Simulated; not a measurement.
Geometry relaxation of WN2 (part 1 of 2)

- system: WN2 (3 atoms in the cell)
- method: DFT PBE+D3(BJ), scalar-relativistic, plane waves, PAW, PAW set soft_1, no spin polarisation

The structure derives from an entry of the Crystallography Open Database. Figures and captions count atoms from 1; the log counts them from 0 in places.

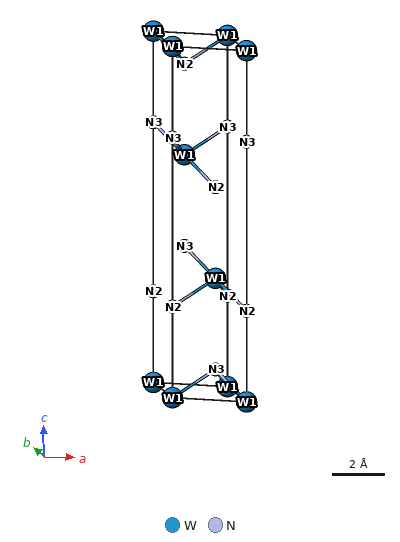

*The starting structure (ball-and-stick view of the cell 3 times as large as that of the calculation, set on its symmetry axes, seen slightly off an axis; atoms are numbered from 1 in the order of the input). An atom can appear more than once, as a periodic image.*

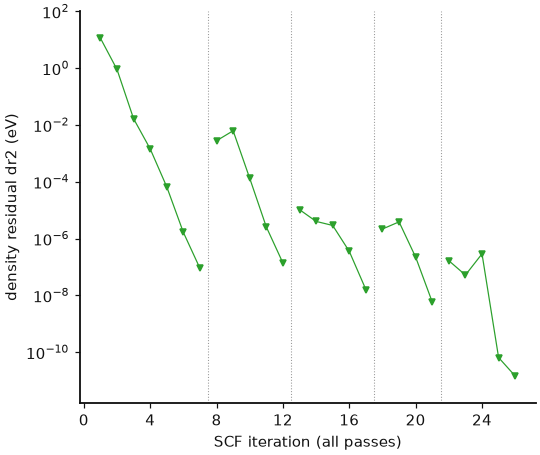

*Convergence of the self-consistent field: density residual dr2 against the SCF iteration. The dotted lines part the SCF passes of the relaxation: geometry steps, rejected trials and re-solves on a re-selected basis.*

The 5 passes take 4 to 7 iterations each, 26 in all.

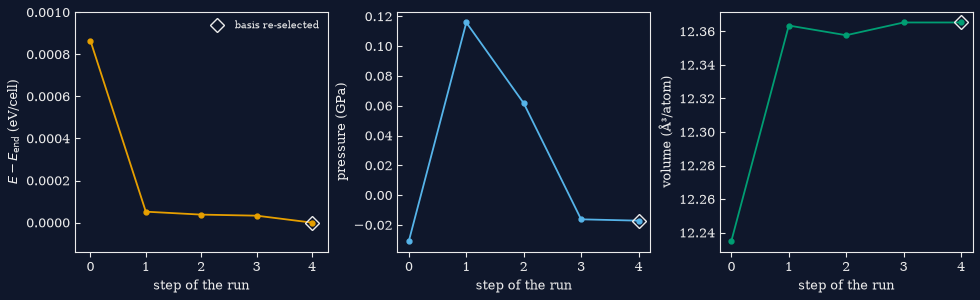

*Progress of the relaxation, step by step (the first geometry is step 0 here and step 1 in the log).*

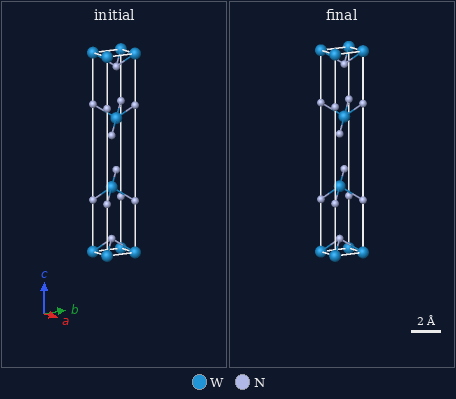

*Before (left) and after (right) the relaxation, at one scale (ball-and-stick view of the cell 3 times as large as that of the calculation, set on its symmetry axes, seen slightly off an axis).*

After 3 geometry steps the energy has fallen by 0.8 meV per cell of the calculation. Largest force component: 0.013 eV/Å at the start, 0.0011 eV/Å at the end. Pressure: −0.03 GPa at the start and −0.02 GPa at the end. The largest moves relative to the cell, 0.011 Å, are those of N2 and N3. W stays in place. The volume changes by +1.1 %, with a = b 3.009 → 3.006 Å (−0.1 %), c 14.047 → 14.218 Å (+1.2 %). The space group stays R-3m (No. 166). A last SCF at the same geometry on a re-selected plane-wave basis shifts the energy by next to nothing (0.0 meV per cell of the calculation). (Atoms are counted from 1 in the order of the input.)

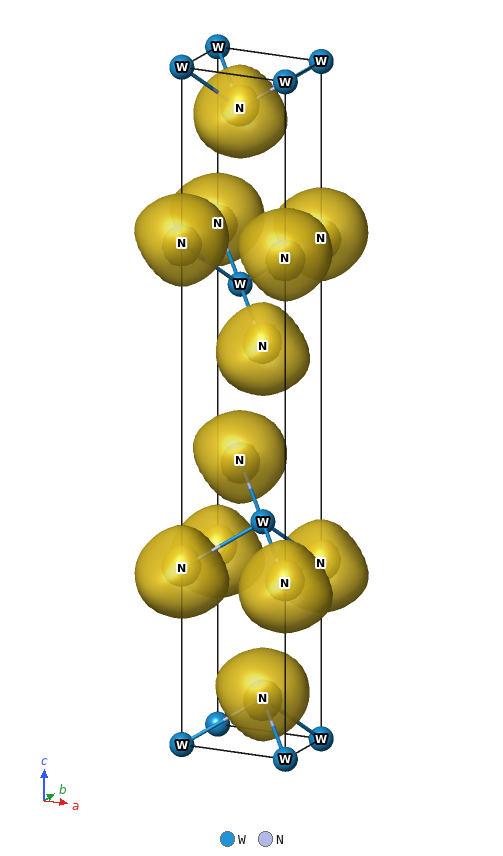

*Isosurface of the electron localisation function at 0.65 (yellow), seen slightly off an axis. Only the valence region is drawn (cores and ρ < 0.01 e/Å³ removed). Sticks mark near contacts. The outline is the cell set on symmetry axes.*

Along the contacts the grid gives the following. W–N (2.02 Å): the ELF peaks at about 0.80 in the valence shell of N, 0.6 Å from its nucleus, and drops to about 0.30 between the two atoms. In a PAW calculation such maps are meaningful between the atoms, not at the nuclei.

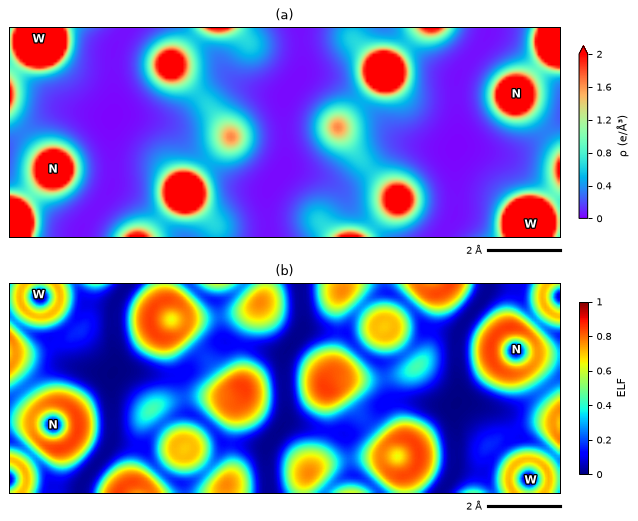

*(a) valence electron density; (b) ELF on the (111) plane of the conventional cell.*

Atoms in the plane: W and N. Away from the nuclei the density in this plane falls to 0.01 e/Å³ at its lowest. The strong features right at W lie inside the PAW spheres (semicore, d or f shells) and say nothing about bonding.

The input and output of the run follow.

## Input file
```yaml
crystal:
  lattice:
    - [1.5043208604, 0.8685200537, 4.6822869328]
    - [-1.5043208604, 0.8685200537, 4.6822869328]
    - [0.0, -1.7370401073, 4.6822869328]
  atoms:
    - { symbol: W, position: [0.0, 0.0, 0.0] }
    - { symbol: "N", position: [0.2593965532, 0.2593965532, 0.2593965532] }
    - { symbol: "N", position: [0.7406034468, 0.7406034468, 0.7406034468] }
basis:
  ecutwfc: 520.0
kpoints:
  mp_grid: { grid: [18, 18, 18] }
hamiltonian:
  xc: pbe
  pseudopotentials: { kind: paw, paw: { folder: soft_1 } }
  dispersion: d3bj
scf:
  occupations: { method: gaussian, width: 0.1 }
output:
  forces: true
  stress: true
  eigenvalues: true
  write_density: true
  write_potential: true
  elf: true
  volumetric_format: npy
relax:
  adjacent_minimum: "off"
  f_tol: 0.005
  max_steps: 80
  cell: { stress_tol: 0.05 }
```

Launched with:
```bash
dft run input.yaml --threads 2 --pin off --max-ram 4096MiB --backend cpu --events-out ev --progress --plain --runs-dir out
```

## Log
```
basis.fft_grid_basis auto: the FFT boxes are laid along the combinations [[1, -1, 0], [0, 1, 0], [0, -1, 1]] of the cell's own vectors, 3.009, 4.994 and 3.009 Å long. The dense box has 24×40×24 points. Along the cell's own vectors, as sized, it would have 40×40×40, 2.78 times as many. Of the 12 symmetry operations that the crystal satisfies within crystal.symmetry.tolerance (time reversal apart; of a slab, those that keep its plane) the dense box along the cell's own vectors carries 12, and the one as laid loses 8 of those. basis.fft_grid_basis: typed keeps the cell's own vectors: state it where this run's energies or levels are differenced outside the engine with another run's, or held beside a run that keeps those vectors. Those combinations have planes normal to reciprocal vector 3, as the cell's own vectors have. Each planar average written beside output.write_density, output.write_potential has a row for each plane of the box: 24. The volumetric files lie along those combinations, not along the cell's own vectors: a cube or XSF file states them, and fields.json those of NumPy files.
Engine: dft, aarch64-unknown-linux-gnu
Pseudopotentials: kind: paw
Pseudopotential: W, paw, valence charge 14, recommended cutoff 420 eV (normal), [file]
Pseudopotential: N, paw, valence charge 5, recommended cutoff 420 eV (normal), [file]
Functional definition: PBE
  parameter kappa = 0.804
  parameter beta = 0.06672455060314922
  exchange = pbe_x(kappa = kappa, mu = beta*pi^2/3)
  correlation = pbe_c(beta = beta)
Crystal: 3 atoms, lattice volume = 36.705 Å³
Basis set: ecut = 520 eV, 1001 PW (Γ), FFT grids on a1−a2, a2, −a2+a3, exchange–correlation on 48×80×48 points (8 copies of the dense FFT grid, shifted against one another)
Bands: 16, of which v1, the nominal top of the filled ones, is band 12 counted from 1 (11 counted from 0)
Symmetry: 12 space group operations
Space group: R-3m (ITA 166), of the structure as read, at distance tolerance 3.3e-5 Å
k-points: 580 of 5832
Non-local potential: W, projectors of the file, l = 0: 3, l = 1: 2, l = 2: 2, l = 3: 1
Non-local potential: N, projectors of the file, l = 0: 2, l = 1: 2, l = 2: 1
PAW form: soft (Blöchl's): semilocal exchange-correlation on the pseudo side does not see the compensation charge
PAW one-centre angular grid: W, 590 points (default); XC on 64 Gauss nodes
PAW one-centre angular grid: N, 110 points (default); XC on 64 Gauss nodes
Initial density: superposition of atomic densities (chi_scale 0.1, normalization cell, long waves kept (reshape's long-wave potential 0.02 eV rms))
Initial wavefunctions: pseudopotential atomic-orbital guess
Functional: x = pbe(κ = 0.804, μ = 0.2195149727645171), c = pbe(β = 0.06672455060314922)
SCF iter   1: F=—  HF=-11156.805199 eV  |F-HF|=—  |Δ(HF+E_count)|=         —  Δρ=1.62e-1  dr2=1.15e1  ethr=3.10e-3  ⟨swp⟩=5.9  Hψ=50728  notcnv=0
preconditioner: auto → none  [insulator: Δε(μ)=2.310 eV  Ē_g=10.978 eV  σ=0.100 eV  W_gap=1.00  n_scr=8 (ndim 8)  ℏωp=24.5 eV  f_vac=0.010  D(μ)=0.00/eV (n_scr^D=0)  ε∞_Penn≈6.0]
SCF iter   2: F=—  HF=-11154.414166 eV  |F-HF|=—  |Δ(HF+E_count)|=    2.39e0  Δρ=4.68e-2  dr2=9.09e-1  ethr=3.10e-3  ⟨swp⟩=3.0  Hψ=22792  notcnv=0
SCF iter   3: F=—  HF=-11154.259884 eV  |F-HF|=—  |Δ(HF+E_count)|=   1.54e-1  Δρ=1.03e-2  dr2=1.67e-2  ethr=3.10e-3  ⟨swp⟩=2.3  Hψ=15046  notcnv=0
SCF iter   4: F=—  HF=-11154.262096 eV  |F-HF|=—  |Δ(HF+E_count)|=   2.21e-3  Δρ=2.95e-3  dr2=1.45e-3  ethr=6.94e-5  ⟨swp⟩=2.6  Hψ=17869  notcnv=0
SCF iter   5: F=—  HF=-11154.262285 eV  |F-HF|=—  |Δ(HF+E_count)|=   1.89e-4  Δρ=4.71e-4  dr2=6.66e-5  ethr=6.03e-6  ⟨swp⟩=2.3  Hψ=13772  notcnv=0
SCF iter   6: F=—  HF=-11154.262284 eV  |F-HF|=—  |Δ(HF+E_count)|=   6.92e-7  Δρ=1.30e-4  dr2=1.66e-6  ethr=2.78e-7  ⟨swp⟩=2.1  Hψ=14074  notcnv=0
SCF iter   7: F=-11154.262286 eV  HF=-11154.262286 eV  |F-HF|=2.89e-8  |Δ(HF+E_count)|=   1.70e-6  Δρ=2.10e-5  dr2=9.00e-8  ethr=4.17e-10  ⟨swp⟩=12.2  Hψ=78214  notcnv=0
SCF 1 converged in 7 iterations: F = -11154.262286 eV  dr2 = 9.00e-8
  greatest PAW one-centre occupation: 1.000 electrons in one spin orbital (limit 2), on the W atom at site 0 (counted from 0), in its partial waves of l = 0
relax step   1: F+E_penalty+E_count = -11154.26228574 eV  Δ(F+E_penalty+E_count) = +0.000e0 eV  max|allowed force component| = 1.310e-2 eV/Å  Δτ_max = 0.0000 Å  P = -0.031 GPa  Ω = 36.705 Å³  (7 SCF iters, dr2 threshold 1.00e-7 eV, accepted)
Crystal: 3 atoms, lattice volume = 37.090 Å³
Basis set: ecut = 520 eV, 1013 PW (Γ), FFT grids on a1−a2, a2, −a2+a3, exchange–correlation on 48×80×48 points (8 copies of the dense FFT grid, shifted against one another)
Initial density: handed on by an earlier stage of this run
Initial wavefunctions: those handed on with the density
iter 1 solved again at ethr=1.01e-5 eV; its pass at ethr=3.10e-3 eV (dr2=2.43e-3 eV) is discarded
SCF iter   1: F=—  HF=-11154.263462 eV  |F-HF|=—  |Δ(HF+E_count)|=         —  Δρ=2.38e-3  dr2=2.80e-3  ethr=1.01e-5  ⟨swp⟩=2.0  Hψ=68988  notcnv=0
preconditioner: auto → none  [metal: Δε(μ)=0.046 eV  Ē_g=9.767 eV  σ=0.100 eV  W_gap=0.25  n_scr=8 (ndim 8)  ℏωp=24.4 eV  f_vac=0.058  D(μ)=0.15/eV (n_scr^D=0)]
SCF iter   2: F=—  HF=-11154.264166 eV  |F-HF|=—  |Δ(HF+E_count)|=   7.04e-4  Δρ=3.47e-3  dr2=6.29e-3  ethr=1.01e-5  ⟨swp⟩=2.0  Hψ=13916  notcnv=0  recentre
SCF iter   3: F=—  HF=-11154.263073 eV  |F-HF|=—  |Δ(HF+E_count)|=   1.09e-3  Δρ=7.32e-4  dr2=1.33e-4  ethr=1.01e-5  ⟨swp⟩=2.0  Hψ=13594  notcnv=0
SCF iter   4: F=—  HF=-11154.263098 eV  |F-HF|=—  |Δ(HF+E_count)|=   2.44e-5  Δρ=1.19e-4  dr2=2.58e-6  ethr=5.56e-7  ⟨swp⟩=2.1  Hψ=12966  notcnv=0
SCF iter   5: F=-11154.263099 eV  HF=-11154.263099 eV  |F-HF|=7.81e-8  |Δ(HF+E_count)|=   1.33e-6  Δρ=2.77e-5  dr2=1.39e-7  ethr=1.25e-9  ⟨swp⟩=12.1  Hψ=75975  notcnv=0
SCF 2 converged in 5 iterations: F = -11154.263099 eV  dr2 = 1.39e-7
relax step   2: F+E_penalty+E_count = -11154.26309906 eV  Δ(F+E_penalty+E_count) = -8.133e-4 eV  max|allowed force component| = 2.086e-2 eV/Å  Δτ_max = 0.0115 Å  P = +0.116 GPa  Ω = 37.090 Å³  energy of the carried Pulay correction = -3.719e-5 eV  (5 SCF iters, dr2 threshold 3.00e-7 eV, accepted)
```
